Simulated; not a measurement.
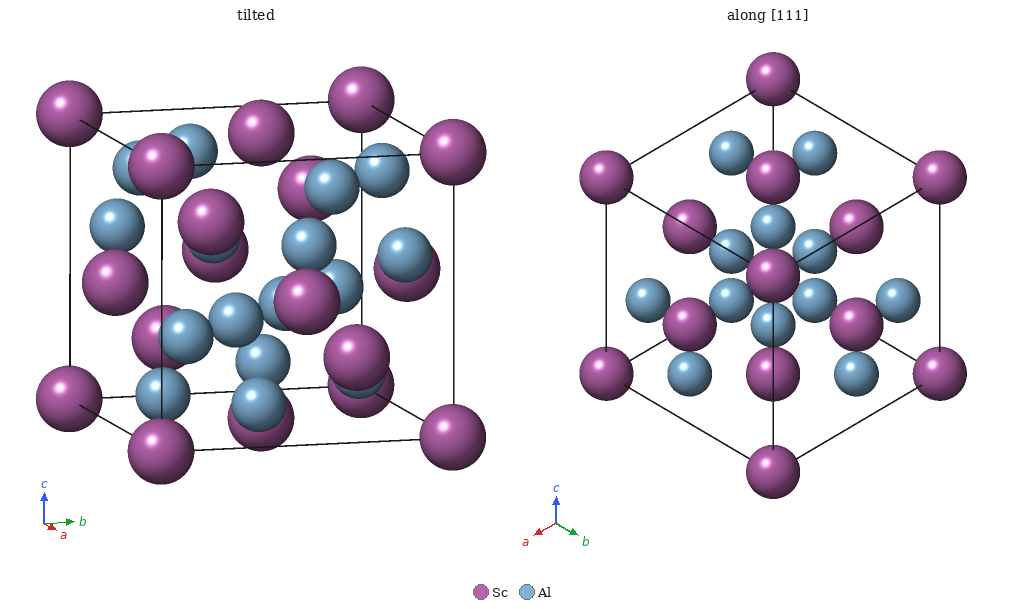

A spheres-only rendering, viewed slightly off an axis and along [111]. The lines enclose the drawn cell (a repeat of the simulation cell); boundary atoms appear with their images.

The compound is ScAl2. Strictly the space group is C2/m (No. 12, within 0.01 Å). It is a distorted form of a face-centred cubic structure, space group Fd-3m (No. 227) within 0.45 Å: cubic Laves phase (C15, MgCu₂ type). Cell content 8 Sc, 16 Al; Z = 8. The neighbours of Sc are twelve Al and four Sc. Each Al has six Sc and six Al.

It goes back to a structure listed in the Materials Project. It was relaxed with DFT r2SCAN, scalar-relativistic, plane waves, PAW under a constraint or pressure on the cell, so some stress remains.

Run time: the r2SCAN cell relaxation behind this (6 atoms in its input) took 3.6 min on one thread of Arm Neoverse V2, with a peak memory of 0.93 GiB. The host was shared with other jobs. The program was a development build.
